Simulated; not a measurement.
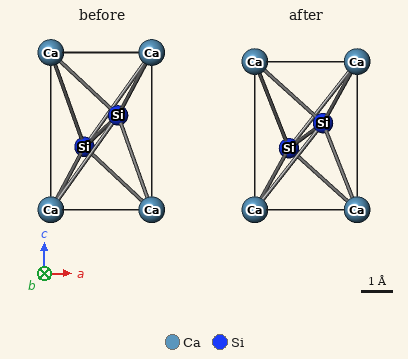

The structure of solid CaSi2 (set up in P-3m1) (coarse preliminary run) before (left) and after (right) a relaxation, at one scale.

A ball-and-stick model of the cell of the calculation, seen along the b axis.

Level of theory: DFT PBE, scalar-relativistic, plane waves, PAW. (plane-wave cutoff 420 eV; k-point mesh 6 × 6 × 4; occupations gaussian; smearing width 0.1 eV; no spin polarisation; cell and atoms relaxed; force threshold 0.05 eV/Å; at most 80 steps)

Describe what moved and what it gained.

The energy falls by 94.6 meV per cell of the calculation in 2 accepted moves (3 points after the start). Largest force component: 0.83 eV/Å at the start, 0.022 eV/Å at the end. Pressure: −1.16 GPa at the start and −0.14 GPa at the end. At 1 point the geometry stayed and the basis and grid were re-selected for the new cell (energy shift of 0.1 meV per cell of the calculation at most each time). The largest moves relative to the cell, 0.075 Å, are those of Si atoms. Ca stays in place. Cell: a = b 3.850 → 3.904 Å (+1.4 %), c 5.200 → 4.900 Å (−5.8 %). Volume −3.1 %. Near-neighbour distances that change, for instance: Ca–Si 3.831 → 3.645 Å, Si–Si 2.454 → 2.402 Å, Ca–Si 3.044 → 3.037 Å. Among the angles between lasting bonds that change: Si–Si–Si 103.3° → 108.7°, Ca–Si–Si 87.6° → 83.3°, Ca–Si–Si 162.0° → 158.1°. The space group stays P-3m1 (No. 164).

Time and hardware: a run of the PBE cell relaxation behind this (3 atoms in its input) needed 6.1 s of wall time on one thread of Arm Neoverse V1. Command: `dft run input.yaml --threads 1 --pin off --max-ram 2560MiB --backend cpu --events-out ev --progress --plain --runs-dir out`. The host was shared, and the program was a development build.
